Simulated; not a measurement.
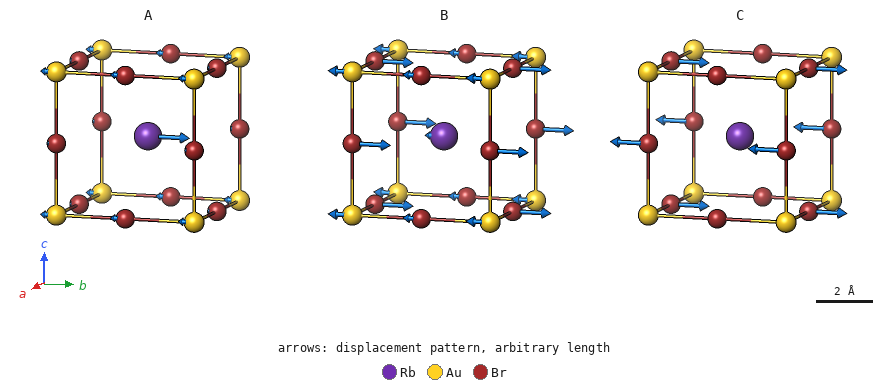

Modes of crystalline RbAuBr$_{3}$, space group Pm-3m (No. 221), at the zone centre (one member of each degenerate set). Displacements are drawn as blue arrows; their common scale and sign are arbitrary. The picture is a ball-and-stick view of the cell of the calculation, seen slightly off an axis. Only the shorter bonds are drawn.

Method: DFT LDA, scalar-relativistic, plane waves, PAW.

The frequencies depend somewhat on the k-mesh and the smearing.

Which are infrared-active and which Raman-active?

Answer. A is T₁u, infrared-active by symmetry (39 cm⁻¹). B is T₁u, infrared-active by symmetry (74 cm⁻¹). C is T₂u, silent by symmetry (neither infrared- nor Raman-active) (56 cm⁻¹). The crystal has a centre of inversion, so no mode is both. In a metal the free carriers screen the infrared response.

Limits of the set-up: an odd number of electrons was run without spin polarisation, which fails if the electron would localise.

Cost: the LDA phonon run behind this took 2.6 min of wall time on 2 threads of Intel Xeon at 2.7 GHz, with a peak memory of 1.8 GiB. The host was shared with other jobs. The program was a development build.
